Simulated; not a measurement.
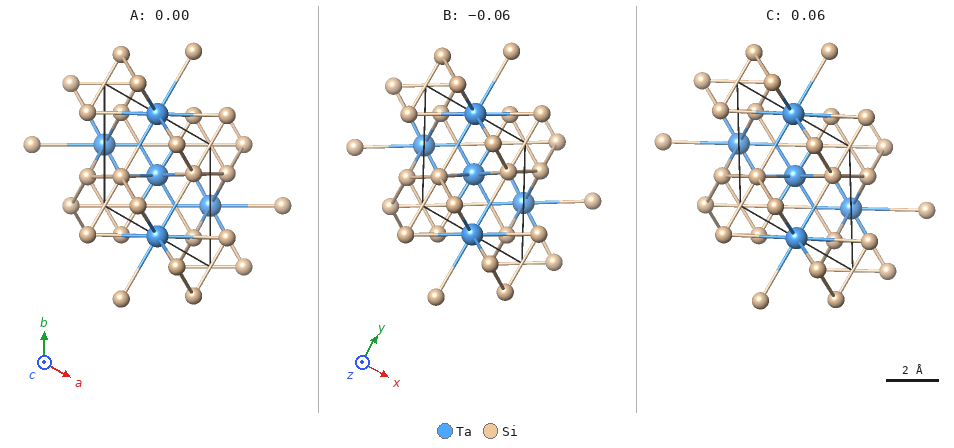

A scan of a crystal of TaSi$_{2}$ (P6_422): the cell is strained along x alone, with the atoms kept at their fractional coordinates. x, y and z are the Cartesian axes of the input. Style: ball-and-stick. Shown: the cell of the calculation, along the c axis.

Theory: DFT r2SCAN, scalar-relativistic, plane waves, PAW. Set-up: plane-wave cutoff 500 eV; k-point mesh 12 × 12 × 6; occupations gaussian; smearing width 0.15 eV; no spin polarisation. Energies (free energies at the smearing named) are counted from the relaxed crystal.

Question: Rank the frames from lowest to highest energy.

Answer: Lowest first: A (the strain 0.00, 0.0 meV/atom), C (the strain 0.06, 53.9 meV/atom), B (the strain −0.06, 73.1 meV/atom). Over the whole scan: the lowest computed point lies at the strain 0.00 (0.0 meV/atom). The end points stand at 73.1 meV/atom (−0.06) and 53.9 meV/atom (0.06). The distortion takes the space group from P6_422 to C222. At the strain −0.06 the cell of the drawing goes a 4.780 → 4.493 Å, b 4.780 → 4.710 Å, γ 120.0° → 118.5°.

Run times: 6 of the runs behind this (r2SCAN single point; inputs of 9 atoms) took 41 s to 3.4 min of wall time each (median 2.5 min), on 2 threads of Arm Neoverse N1 or Intel Xeon Platinum 8259CL (Skylake/Cascade Lake). The hosts were shared, so the times are rough. The program was a development build.
